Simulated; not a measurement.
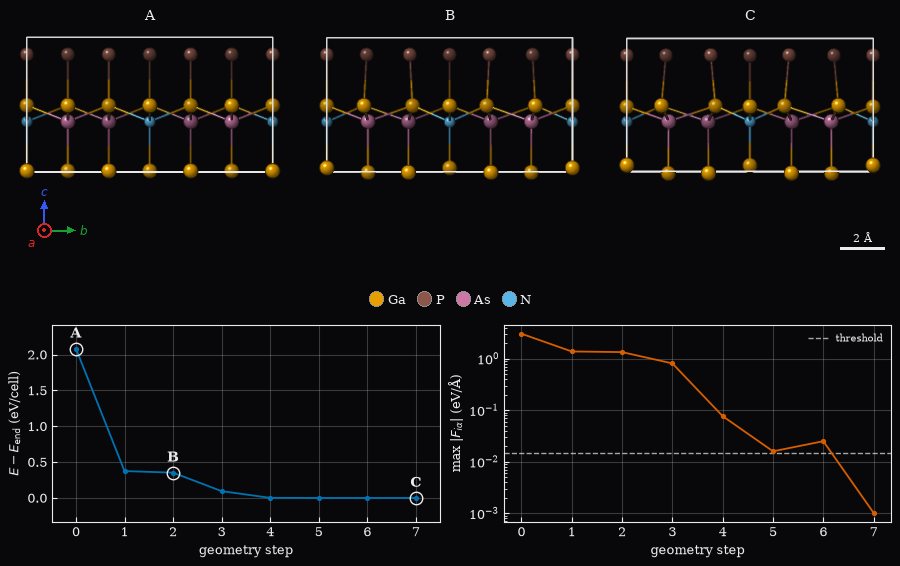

Frames of a relaxation of a crystal of Ga₆As₂P₃N (set up in Cm), marked on the history of the run. A ball-and-stick model of the conventional cell (2 times the calculation's cell), seen along the a axis. Lengths and directions refer to the drawn axes.

Case: 1 of 3 As sites taken by N, cell and atoms relaxed.

These are results of DFT PBEsol, scalar-relativistic, plane waves, PAW, not measurements. Set-up: plane-wave cutoff 420 eV; k-point mesh 8 × 8 × 6; occupations gaussian; smearing width 0.1 eV; no spin polarisation; cell and atoms relaxed; force threshold 0.015 eV/Å; at most 60 steps.

**What happens along the run?**

The run was cut off at its time limit before it had confirmed the relaxation, so the last structure need not be the relaxed one. Over 7 geometry steps the energy falls by 2.084 eV per cell of the calculation. Largest force component: 3 eV/Å at the start, 0.001 eV/Å at the end. Pressure: 2.13 GPa at the start and 0.00 GPa at the end. The largest moves relative to the cell, 0.32 Å, are those of Ga atoms. By element the largest moves are Ga 0.32 Å, P 0.09 Å, As 0.04 Å, N 0.02 Å. Cell: a 6.555 → 6.538 Å (−0.3 %), b 11.354 → 11.372 Å (+0.2 %), c 6.588 → 6.518 Å (−1.1 %), β 109.4° → 109.1°. Volume −1.0 %. Among the contacts that change: Ga–N 2.309 → 1.996 Å, Ga–N 2.309 → 2.025 Å, Ga–N 2.276 → 2.035 Å, As–Ga 2.309 → 2.467 Å. Bond angles that change, for instance: Ga–P–Ga 110.9° → 124.3°, As–Ga–As 110.1° → 99.1°, P–Ga–N 108.9° → 117.7°. The space group stays Cm (No. 8). The run took 21 min on 2 threads of Arm Neoverse V1 (shared host), peak memory 1.6 GiB. From step 0 to 2: Ga atoms move most (0.20 Å), volume −0.4 %, energy −1.731 eV per cell of the calculation. From step 2 to 7: Ga atoms move most (0.12 Å), volume −0.6 %, energy −0.353 eV per cell of the calculation.

| step | E − E(0), meV/atom | largest force component, eV/Å | pressure, GPa | volume, Å³/atom |
| --- | --- | --- | --- | --- |
| 0 | 0.00 | 3.0420 | 2.13 | 19.275 |
| 1 | -142.37 | 1.3769 | 0.08 | 19.191 |
| 2 | -144.21 | 1.3380 | 0.03 | 19.194 |
| 3 | -165.73 | 0.8079 | 1.59 | 18.790 |
| 4 | -173.51 | 0.0766 | -0.09 | 19.107 |
| 5 | -173.63 | 0.0159 | 0.02 | 19.083 |
| 6 | -173.63 | 0.0250 | 0.00 | 19.086 |
| 7 | -173.63 | 0.0010 | 0.00 | 19.087 |
